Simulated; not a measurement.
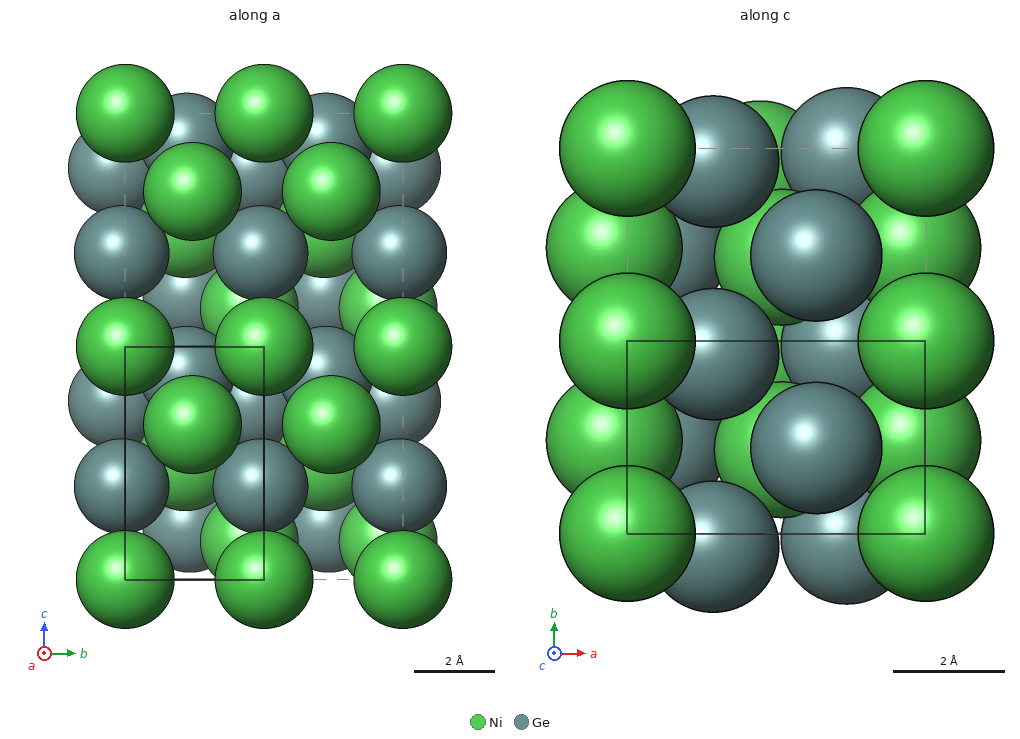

Space-filling representation of a periodic structure, projected along the a axis and along the c axis. Solid lines give the unit cell, repeated here 1×2×2 times.

NiGe, a = 5.40 Å, b = 3.48 Å, c = 5.85 Å, α = 90.00°, β = 90.00°, γ = 90.00°.

Electronic-structure method: unnamed code, DFT PBE, scalar-relativistic, plane waves, PAW. Parameters: E_cut = 420 eV, k-mesh 6×10×6, Gaussian smearing of 0.15 eV, no spin polarisation (a spin-restricted run, not always the ground state).

Is the electronic structure metallic or gapped?

Answer. No gap: in this calculation bands cross the Fermi level.

What pressure does the calculation give for this cell?

Answer. The computed pressure is 11.3 GPa (compressed: it would expand). The stress isn't hydrostatic: its largest component is 16.2 GPa in size.

The model was built from a structure as deposited in the Crystallography Open Database. The cell was then strained or its atoms displaced on purpose. It was the input of a calculation with the program.

At this level of theory the cell isn't at rest (compressed, at 11 GPa and force components up to 4.5 eV/Å), so its distances can differ from those at equilibrium, the more so the softer the solid.

The PBE single point behind this (8 atoms in its input) took 71 s of wall time on 2 threads of Arm Neoverse V2, with a peak memory of 1.2 GiB. Launch command: `dft run input.yaml --threads 2 --pin off --max-ram 5120MiB --backend cpu --events-out ev --progress --plain --runs-dir out`. The host was shared with other jobs. The program was a development build.
